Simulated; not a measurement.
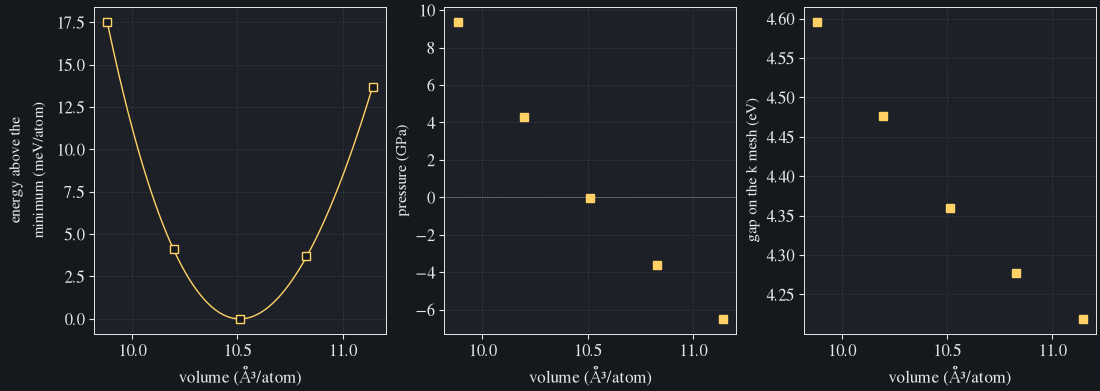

The plot gives the computed energy above the minimum, pressure and gap on the k mesh against volume for LiTaO₃, space group R3c (No. 161).

The given structure:
```xyz
10
Lattice="2.5683 1.4828 4.6008 -2.5683 1.4828 4.6008 0.0000 -2.9656 4.6008" Properties=species:S:1:pos:R:3 pbc="T T T"
Li    0.0000    0.0000    3.9110
Li    0.0000    0.0000   10.8122
Ta    0.0000    0.0000    0.0040
Ta    0.0000    0.0000    6.9052
O    -0.6402   -1.4368    5.5553
O     1.5644    0.1640    5.5553
O    -0.9243    1.2728    5.5553
O    -1.6441   -0.2100    7.8557
O     0.6402    1.5288    7.8557
O     1.0039   -1.3188    7.8557
```

Method: third-order Birch-Murnaghan fit to density functional energies at scaled volumes of the given relaxed cell, shape and atoms relaxed at each volume; energies count from the fitted minimum; plane waves with PAW datasets, Γ-centred k mesh. Level: r2SCAN, no spin polarisation.

wave cutoff 500 eV; k mesh 6×6×6; occupations Gaussian; smearing width 0.02 eV.

What equilibrium volume and bulk modulus follow from the curve?

Answer. A third-order Birch–Murnaghan fit gives V0 = 10.51 Å³/atom, B0 = 131 GPa and B′ = 5.2.

What does the pressure do across the range?

Answer. It falls from 9.38 GPa at volume 9.882 Å³/atom to −6.49 GPa at 11.144 Å³/atom, and changes sign near 10.51 Å³/atom.

What happens to the gap?

Answer. It stays open and runs from 4.596 eV at volume 9.882 Å³/atom to 4.219 eV at 11.144 Å³/atom.

Wall-clock times with 10 atoms in the input, where recorded: r2SCAN fixed-volume relaxation (4 runs), 60 to 99 s each; r2SCAN cell relaxation, 98 s. They ran on 2 threads of Intel Xeon Platinum 8223CL (Skylake/Cascade Lake). Launch command: `dft run input.yaml --threads 2 --pin off --max-ram 5120MiB --backend cpu --events-out ev --progress --plain --runs-dir out`. Each time covers all that its run computed. The hosts were shared with other jobs. The program was a development build.
